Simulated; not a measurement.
LaB₂C₂: several calculations on one system

Part 1: Relaxation

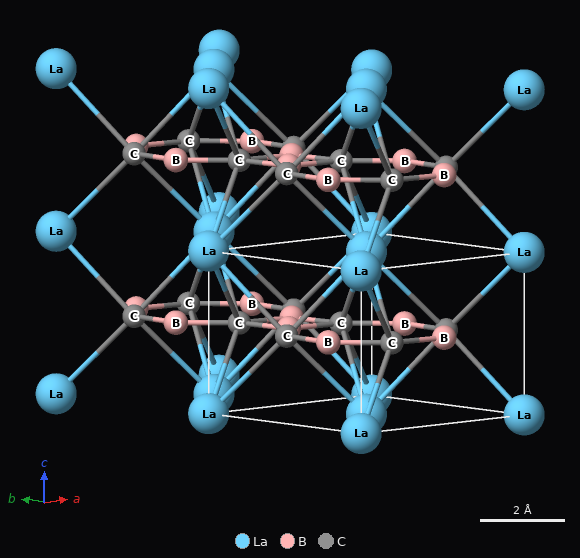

Crystalline LaB2C2 (built on the LaB2C2-type type), before the relaxation. A ball-and-stick model of the cell of the calculation, repeated 1 × 2 × 2 with one cell outlined, seen from a free direction.

Case: volume × 0.960.

Level of theory: DFT PBE, scalar-relativistic, plane waves, PAW.

The input:
```yaml
crystal:
  lattice:
    - [5.3399168607, 0.0, 0.0]
    - [0.0, 5.3399168607, 0.0]
    - [0.0, 0.0, 3.9173407471]
  atoms:
    - { symbol: La, position: [0.0, 0.0, 0.0] }
    - { symbol: La, position: [0.5, 0.5, 0.0] }
    - { symbol: B, position: [0.3623738458, 0.8623738458, 0.5] }
    - { symbol: B, position: [0.1376261542, 0.3623738458, 0.5] }
    - { symbol: B, position: [0.6376261542, 0.1376261542, 0.5] }
    - { symbol: B, position: [0.8623738458, 0.6376261542, 0.5] }
    - { symbol: C, position: [0.1611724728, 0.6611724728, 0.5] }
    - { symbol: C, position: [0.3388275272, 0.1611724728, 0.5] }
    - { symbol: C, position: [0.8388275272, 0.3388275272, 0.5] }
    - { symbol: C, position: [0.6611724728, 0.8388275272, 0.5] }
basis:
  ecutwfc: 420
  ecutrho_ratio: 4
kpoints:
  mp_grid: { grid: [6, 6, 6] }
hamiltonian:
  xc: pbe
scf:
  occupations: { method: gaussian, width: 0.05 }
output:
  forces: true
  stress: true
  eigenvalues: true
relax:
  f_tol: 0.01
  max_steps: 40
  cell: { stress_tol: 0.1, fix: [volume] }
```

Launched with:
```bash
dft run input.yaml --threads 4 --pin off --max-ram 8192MiB --backend cpu --events-out ev --progress --plain --runs-dir out
```

What does the optimiser find from here?

Answer. Over 2 accepted moves (3 points after the start) the energy falls by 0.5 meV per atom. Largest force component: 0.032 eV/Å at the start, 0.0054 eV/Å at the end. Pressure: 7.24 GPa at the start and 6.56 GPa at the end. At 1 point the geometry stayed and the basis and grid were re-selected for the new cell (energy shift of less than 0.05 meV per atom at most each time). The atoms keep their places relative to the cell (all moves are under 0.005 Å). The drawn cell changes at constant volume: a = b 5.340 → 5.355 Å (+0.3 %), c 3.917 → 3.896 Å (−0.5 %). Some distances before and after: B3–C7 1.519 → 1.524 Å, B3–C10 1.601 → 1.605 Å, La1–C10 2.802 → 2.798 Å. The space group stays P4/mbm (No. 127). The run took 24 s on 4 threads of Arm Neoverse N1, on a shared host, peak memory 0.53 GiB.

History of the run:

```
step  E − E(0), meV/atom  largest force component, eV/Å  pressure, GPa                      note
   0                0.00                         0.0320           7.24                          
   1               -0.49                         0.0123           6.63                          
   2               -0.50                         0.0054           6.55                          
   3               -0.50                         0.0054           6.56  same geometry, new basis
```

Part 2: Relaxation

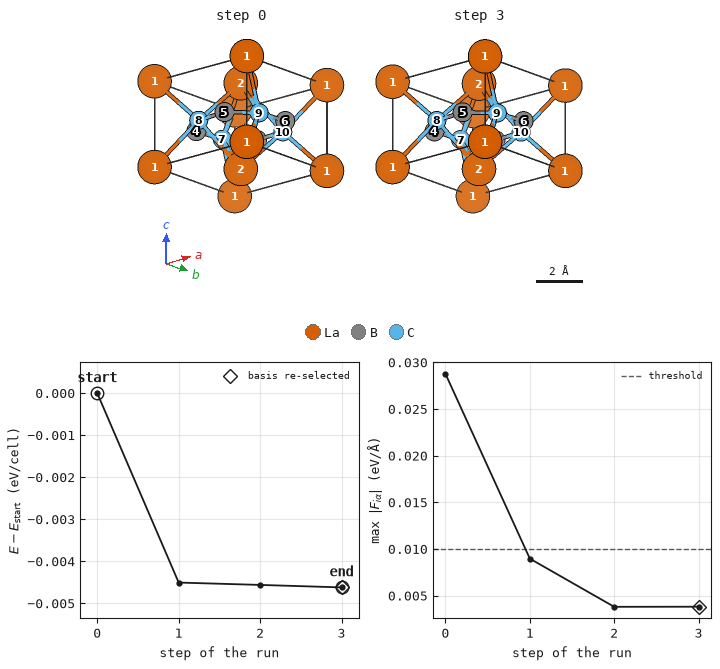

First and last geometry of a relaxation of crystalline LaB2C2 (built on the LaB2C2-type type), with the history of the run. A ball-and-stick model of the cell of the calculation, seen from a free direction.

Case: volume × 0.980.

Method: DFT PBE, scalar-relativistic, plane waves, PAW.

Input
```yaml
crystal:
  lattice:
    - [5.3626119054, 0.0, 0.0]
    - [0.0, 5.3626119054, 0.0]
    - [0.0, 0.0, 3.9651758036]
  atoms:
    - { symbol: La, position: [0.0, 0.0, 0.0] }
    - { symbol: La, position: [0.5, 0.5, 0.0] }
    - { symbol: B, position: [0.3620411354, 0.8620411354, 0.5] }
    - { symbol: B, position: [0.1379588646, 0.3620411354, 0.5] }
    - { symbol: B, position: [0.6379588646, 0.1379588646, 0.5] }
    - { symbol: B, position: [0.8620411354, 0.6379588646, 0.5] }
    - { symbol: C, position: [0.1609139522, 0.6609139522, 0.5] }
    - { symbol: C, position: [0.3390860478, 0.1609139522, 0.5] }
    - { symbol: C, position: [0.8390860478, 0.3390860478, 0.5] }
    - { symbol: C, position: [0.6609139522, 0.8390860478, 0.5] }
basis:
  ecutwfc: 420
  ecutrho_ratio: 4
kpoints:
  mp_grid: { grid: [6, 6, 6] }
hamiltonian:
  xc: pbe
scf:
  occupations: { method: gaussian, width: 0.05 }
output:
  forces: true
  stress: true
  eigenvalues: true
relax:
  f_tol: 0.01
  max_steps: 40
  cell: { stress_tol: 0.1, fix: [volume] }
```

Run as
```bash
dft run input.yaml --threads 4 --pin off --max-ram 8192MiB --backend cpu --events-out ev --progress --plain --runs-dir out
```

Q: What do the curves and the structures tell?

A: It converged. No atom moves by more than 0.005 Å relative to the cell. The drawn cell changes at constant volume: a = b 5.363 → 5.377 Å (+0.3 %), c 3.965 → 3.944 Å (−0.5 %). Some distances before and after: B3–C7 1.525 → 1.530 Å, B3–C10 1.607 → 1.612 Å. The space group stays P4/mbm (No. 127). The energy falls by 4.6 meV per cell of the calculation in 2 accepted moves (3 points after the start). Largest force component: 0.029 eV/Å at the start, 0.0038 eV/Å at the end. Pressure: 3.76 GPa at the start and 3.12 GPa at the end. The SCF was repeated once at an unchanged geometry on a basis and grid sized afresh for the cell, which shifted the energy by 0.1 meV per cell of the calculation at most. Cost: 24 s on 4 threads of Arm Neoverse N1, with other jobs on the host, peak memory 0.53 GiB.

| step | E − E(0), meV/atom | largest force component, eV/Å | pressure, GPa | note |
| --- | --- | --- | --- | --- |
| 0 | 0.00 | 0.0288 | 3.76 |  |
| 1 | -0.45 | 0.0090 | 3.17 |  |
| 2 | -0.46 | 0.0038 | 3.11 |  |
| 3 | -0.46 | 0.0038 | 3.12 | same geometry, new basis |

Part 3: A change

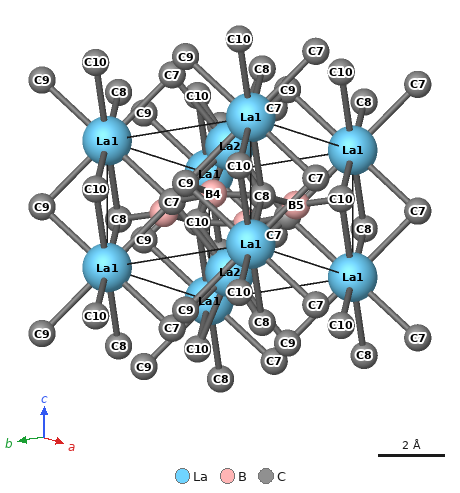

Reference structure: solid LaB₂C₂ (built on the LaB2C2-type type). Style: ball-and-stick. Shown: the cell of the calculation, from a free direction.

Theory: DFT PBE, scalar-relativistic, plane waves, PAW. Settings: plane-wave cutoff 420 eV; k-point mesh 6 × 6 × 6; occupations gaussian; smearing width 0.05 eV; no spin polarisation.

Change: The cell is strained by +0.5 % along [1 −1 0], −0.5 % along [1 1 0], none along the third axis (volume 0.0 %), the atoms keeping their fractional coordinates. No relaxation follows.

Q: What is the effect?

A: The energy changes by less than 1 meV per atom. The pressure goes from 0.0 to 0.0 GPa. The principal stresses (compression positive) are 1.9 GPa along [1 1 0], −1.8 GPa along [1 −1 0], none along the third axis. The largest forces, 0.11 eV/Å, act on 2 B atoms of the calculation's cell. Among the bonded contacts that change: B–C 1.536 → 1.528 to 1.543 Å, C–La 2.844 → 2.839 to 2.850 Å. The space group (tolerance 0.01 Å) goes from P4/mbm (No. 127) to Cmmm (No. 65).
